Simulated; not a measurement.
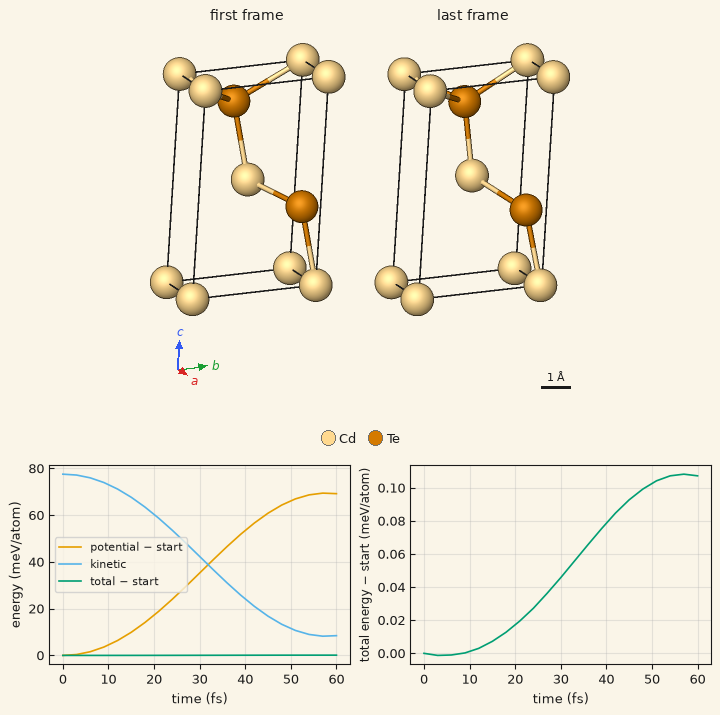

A Born-Oppenheimer molecular dynamics run of a 4-atom cell of CdTe (set up in F-43m), 60 fs long. A ball-and-stick model of the reduced simulation cell, seen slightly off an axis. Bonds to atoms that aren't drawn are left out. Lengths and directions refer to the drawn axes.

The calculation used an electronic-structure code, DFT, PBE, PAW with the program's default frozen-core files, scalar-relativistic. Run with plane-wave cutoff 420 eV; k-point mesh 3 × 5 × 5; Fermi-Dirac smearing 0.08 eV; constant energy (NVE); velocities drawn for 800 K; time step 3 fs.

The input:
```yaml
crystal:
  lattice:
    - [0.0, 6.5642271124, 6.5642271124]
    - [3.2821135562, 0.0, 3.2821135562]
    - [3.2821135562, 3.2821135562, 0.0]
  atoms:
    - { symbol: Cd, position: [0.0, 0.0, 0.0] }
    - { symbol: Cd, position: [0.5, 0.0, 0.0] }
    - { symbol: Te, position: [0.375, 0.75, 0.75] }
    - { symbol: Te, position: [0.875, 0.75, 0.75] }
kpoints:
  mp_grid: { grid: [3, 5, 5] }
scf:
  occupations: { method: fermi_dirac, width: 0.08 }
hamiltonian:
  xc: pbe
  pseudopotentials: { kind: paw }
output:
  forces: true
  stress: true
md:
  timestep: 3.0
  n_steps: 20
  ensemble: nve
  temperature: 800
  initial_velocities: maxwell_boltzmann
  seed: 623386
```

Launched with:
```bash
dft run input.yaml --threads 2 --pin off --max-ram 4096MiB --backend cpu --events-out ev --progress --plain --runs-dir out
```

### Is this trajectory numerically sound?

The total energy stays between −0.0012 and 0.11 meV per atom of its start. A straight-line fit has a slope that amounts to +0.14 meV per atom over 60 fs (0.3 % of the mean kinetic energy), and the ripple about it is under 0.1 % of the kinetic energy's fluctuation. With a drift under 2 % and a ripple under 7 %, the integration is accurate. With so few atoms the kinetic temperature swings widely, between 80 and 800 K; its mean in the second half is 210 K. The first frame carries almost no forces, so kinetic energy first flows into potential energy: the temperature drops from 800 to 85 K within 57 fs, and without a thermostat its mean stays below the start. The potential energy is still drifting at the end, so the run hasn't reached equilibrium. The potential energy in the second half lies on average 57.3 meV per atom above the first frame. The mean pressure there is 1.7 GPa.

The run behind this (4 atoms in its input) took 91 s on 2 threads of AMD EPYC 7R13 (Zen 3). The host was shared, so the time is rough. The program was a development build.
